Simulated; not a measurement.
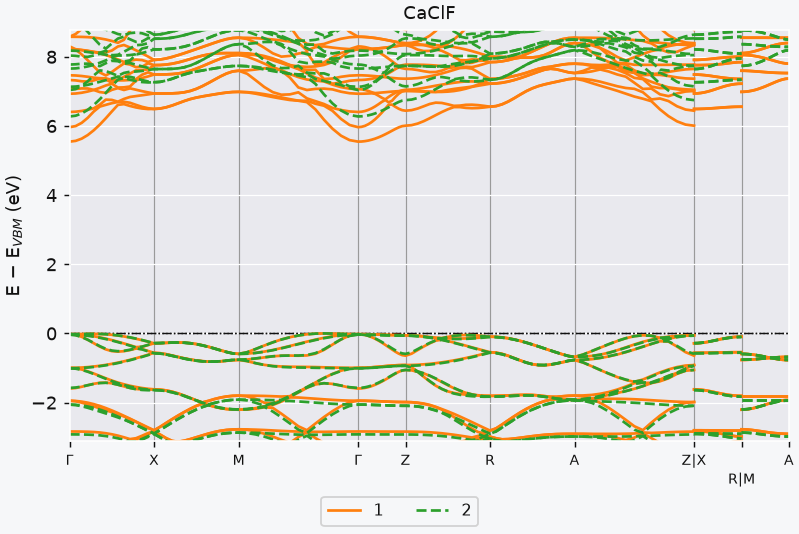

Band structures of CaClF, space group P4/nmm, 6 atoms in the cell, by two methods on the same cell. Each is counted from its own valence-band top.

Q: Which curve is which? The methods: PBEsol, r2SCAN.

A: 1 is PBEsol; 2 is r2SCAN. PBEsol gives a gap of 5.55 eV along the path and r2SCAN gives a gap of 6.28 eV along the path.

Settings. PBEsol: DFT PBEsol, scalar-relativistic, plane waves, PAW, no spin polarisation, 6×6×4 k mesh, 420 eV cutoff, Gaussian smearing of 0.02 eV. r2SCAN: DFT r2SCAN, scalar-relativistic, plane waves, PAW, no spin polarisation, 6×6×4 k mesh, 500 eV cutoff, Gaussian smearing of 0.02 eV.

Wall-clock times with 6 atoms in the input: PBEsol single point, 59 s; r2SCAN single point, 90 s. They ran on one thread (processor not recorded). Each time covers all that its run computed. The program was a development build.
